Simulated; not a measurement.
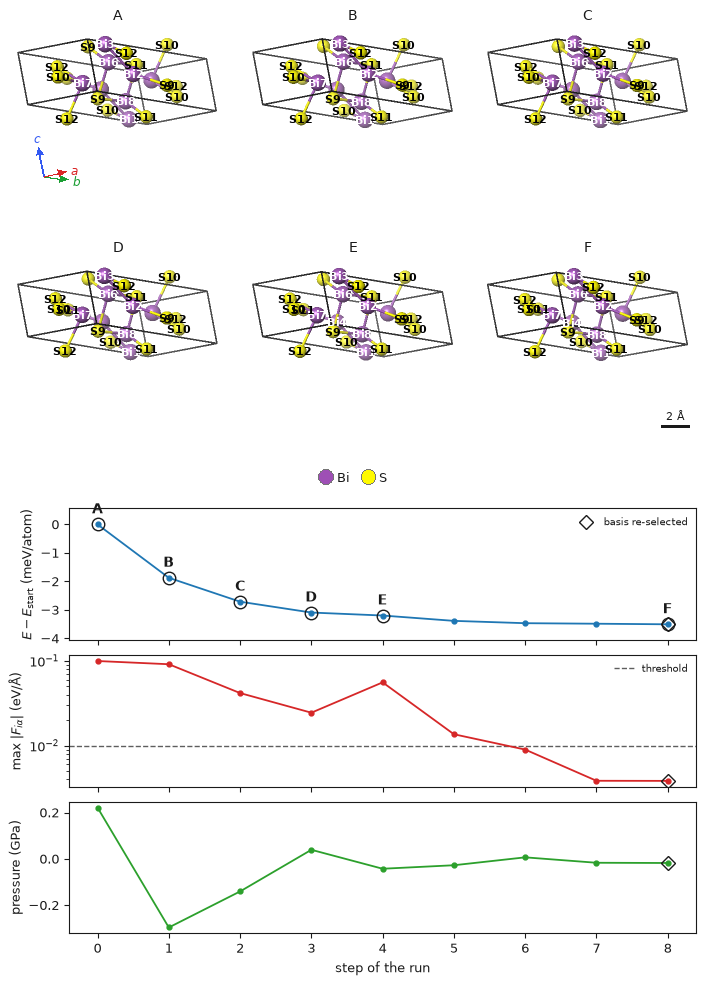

Frames of a relaxation of a crystal of Bi$_{2}$S (set up in P2_1/c), marked on the history of the run. Style: ball-and-stick. Shown: the cell of the calculation, from a free direction.

All numbers below come from DFT PBE, scalar-relativistic, plane waves, PAW. (plane-wave cutoff 420 eV; k-point mesh 6 × 4 × 10; occupations gaussian; smearing width 0.1 eV; no spin polarisation; cell and atoms relaxed; force threshold 0.01 eV/Å; at most 80 steps)

Question: What happens along the run?

Answer: The largest moves relative to the cell, 0.14 Å, are those of S atoms. By element the largest moves are S 0.14 Å, Bi 0.11 Å. The drawn cell changes as follows: a 7.526 → 7.440 Å (−1.1 %), b 11.885 → 12.078 Å (+1.6 %), c 4.168 → 4.188 Å (+0.5 %), β 104.8° → 105.9°; the volume changes by +0.4 %. Near-neighbour distances that change, for instance: Bi–S 2.899 → 2.971 Å, Bi–Bi 3.116 → 3.159 Å, Bi–S 2.935 → 2.972 Å, Bi–S 2.638 → 2.608 Å. The space group, which depends on the tolerance, stays P2_1/c (No. 14). The energy falls by 3.5 meV per atom in 7 accepted moves (8 points after the start). The largest force component goes from 0.1 to 0.0038 eV/Å. The pressure goes from 0.22 to −0.02 GPa. The SCF was repeated once at an unchanged geometry on a basis and grid sized afresh for the cell, which shifted the energy by less than 0.05 meV per atom at most. Energy changes below include the shifts from bases selected anew. From step 0 to 1: S atoms move most (0.06 Å), volume +1.0 %, energy −1.9 meV per atom. From step 1 to 2: S atoms move most (0.04 Å), volume −0.1 %, energy −0.8 meV per atom. From step 2 to 3: S atoms move most (0.03 Å), volume −0.3 %, energy −0.4 meV per atom. From step 3 to 4: S atoms move most (0.03 Å), volume −0.2 %, energy −0.1 meV per atom. From step 4 to 8: Bi atoms move most (0.03 Å), energy −0.3 meV per atom.

```
step  E − E(0), meV/atom  largest force component, eV/Å  pressure, GPa  volume, Å³/atom                      note
   0                0.00                         0.0998           0.22           30.042                          
   1               -1.87                         0.0915          -0.30           30.349                          
   2               -2.71                         0.0418          -0.14           30.312                          
   3               -3.09                         0.0245           0.04           30.210                          
   4               -3.20                         0.0559          -0.04           30.158                          
   5               -3.38                         0.0136          -0.03           30.176                          
   6               -3.47                         0.0090           0.01           30.168                          
   7               -3.48                         0.0038          -0.02           30.158                          
   8               -3.50                         0.0038          -0.02           30.158  same geometry, new basis
```

Run time: the PBE cell relaxation behind this (12 atoms in its input) needed 8.9 min on 4 threads of Arm Neoverse V2, with a peak memory of 2.4 GiB. Command: `dft run input.yaml --threads 4 --pin off --max-ram 8192MiB --backend cpu --events-out ev --progress --plain --runs-dir out`. The host was shared, and the program was a development build.
